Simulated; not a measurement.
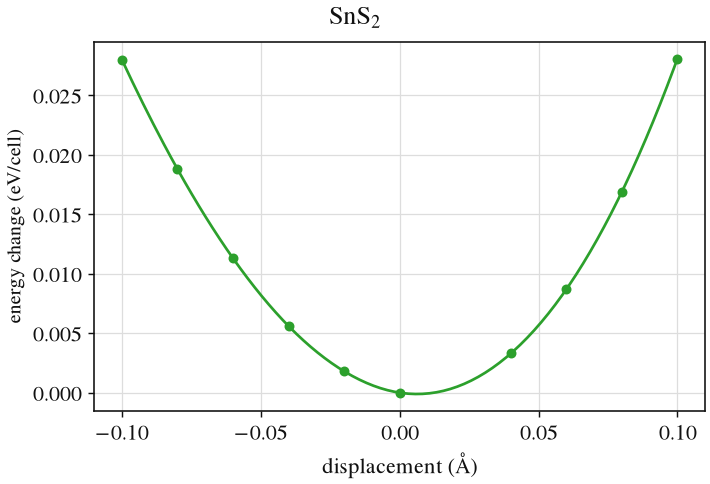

The figure shows the energy change against displacement for SnS₂, space group P6_3mc (No. 186).

Starting cell:
```
CELL_PARAMETERS angstrom
3.67585 0.00000 0.00000
-1.83792 3.18338 0.00000
0.00000 0.00000 12.33895
ATOMIC_POSITIONS crystal
Sn 0.33333 0.66667 0.62501
Sn 0.66667 0.33333 0.12501
S 0.66667 0.33333 0.74340
S 0.33333 0.66667 0.24340
S 0.00000 0.00000 0.00659
S 0.00000 0.00000 0.50659
```

Method: one atom of a crystal moved along a line, all else fixed, by plane-wave density functional theory with PAW datasets, free energies less that of the undisturbed cell, pressure positive in compression; scalar-relativistic. Level: LDA, no spin polarisation.

| setting | value |
| --- | --- |
| wave cutoff | 420 eV |
| k mesh | 12×12×4 |
| occupations | Gaussian |
| smearing width | 0.05 eV |
| k shift | (0, 0, 0) (mesh steps) |
| start | as given |
| moved atom | 5 |
| direction | (0, −0.8236, 0.5671) (Cartesian unit vector) |

From this curve and the settings, what does the calculation give for the force along the direction (sum over moved atoms), pressure and gap on the k mesh at the same points?

The force along the direction (sum over moved atoms) falls from 0.50 eV/Å at displacement −0.10 Å to −0.64 eV/Å at 0.10 Å, and changes sign near 0.01 Å. The pressure rises from −2.783 GPa at displacement −0.10 Å to −1.571 GPa at 0.10 Å. The gap on the k mesh stays open and runs from 1.115 eV at displacement −0.10 Å to 1.228 eV at 0.10 Å, with its largest value, 1.229 eV, at 0.04 Å.

```
displacement (Å)  force along the direction (sum over moved atoms) (eV/Å)  pressure (GPa)  gap on the k mesh (eV)
           -0.10                                                     0.50          -2.783                   1.115
           -0.08                                                     0.42          -2.688                   1.144
           -0.06                                                     0.33          -2.588                   1.170
           -0.04                                                     0.24          -2.483                   1.194
           -0.02                                                     0.14          -2.373                   1.213
            0.00                                                     0.03          -2.257                   1.228
            0.04                                                    -0.21          -2.005                   1.229
            0.06                                                    -0.34          -1.868                   1.229
            0.08                                                    -0.48          -1.724                   1.229
            0.10                                                    -0.64          -1.571                   1.228
```

Limits of the calculation: reference crystal is not relaxed.

Cost: 10 of the runs behind this (LDA single point; inputs of 6 atoms) needed 10 to 31 s of wall time each (median 30 s), on 2 threads of Arm Neoverse V2. Launch command: `dft run input.yaml --threads 2 --pin off --max-ram 5120MiB --backend cpu --events-out ev --progress --plain --runs-dir out`. The hosts were shared, and the program was a development build.
